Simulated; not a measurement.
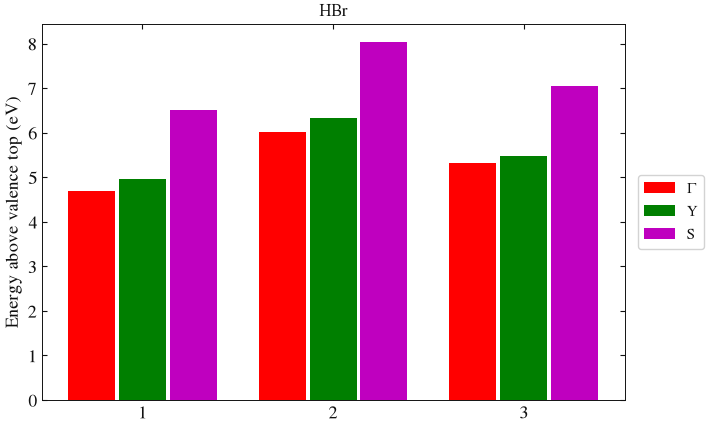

Lowest conduction level at each named k point, counted from the valence-band top at Γ, by several methods on one cell of HBr, space group Cmc2_1, 4 atoms in the primitive cell, relaxed with r2SCAN+rVV10, then under +3.47 % epitaxial xy strain; a = 4.16 Å, b = 4.16 Å, c = 5.24 Å, α = 90.00°, β = 90.00°, γ = 81.06°. All runs are without spin-orbit coupling and carry no moments. Points keep the names that they have in the unstrained cell. The names follow the standardised cell of this lattice; in reduced coordinates of the cell that was run, Y is (0.5, 0.5, 0) and S is (0.5, 0, 0).

### Which column is which method? They are HSE06, PBE and r2SCAN.

1 is PBE; 2 is HSE06; 3 is r2SCAN.

| method | program | Γ (eV) | Y (eV) | S (eV) |
| --- | --- | --- | --- | --- |
| PBE | unnamed code | 4.70 | 4.97 | 6.51 |
| r2SCAN | unnamed code | 5.32 | 5.47 | 7.05 |
| HSE06 | unnamed code | 6.01 | 6.33 | 8.03 |

### Does HSE06 shift these levels rigidly from PBE?

The shifts are +1.31 eV at Γ, +1.36 eV at Y and +1.52 eV at S, and at points that aren't plotted +1.51 eV (Z) and +1.51 eV (T): over the named points that both runs hold, a spread of 0.21 eV on a mean of 1.44 eV, so one shift describes them only roughly.

Settings. PBE: built-in PAW set, 6×6×6 k mesh, 420 eV cutoff, Fermi-Dirac smearing of 0.02 eV. r2SCAN: built-in PAW set, 6×6×6 k mesh, 500 eV cutoff, fixed occupations. HSE06: built-in PAW set, 4×4×4 k mesh, 420 eV cutoff, fixed occupations.

Spin-orbit coupling is left out, which matters for Br. LDA, GGA and most meta-GGA functionals understate gaps. r2SCAN and HSE06: the PAW data sets were made with another functional. The names follow the standardised cell of this lattice; in reduced coordinates of the cell that was run, Z is (0, 0, −0.5) and T is (0.5, 0.5, −0.5).

Wall time of the runs with 4 atoms in the input: PBE single point, 4.5 s; r2SCAN single point, 8.3 s; HSE06 single point, 37 s. They ran on 4 threads of Arm Neoverse V1. Launch command: `dft run input.yaml --threads 4 --pin off --max-ram 4608MiB --backend cpu --events-out ev --progress --plain --runs-dir out`. This isn't a like-for-like benchmark. The hosts were shared with other jobs. The program was a development build.
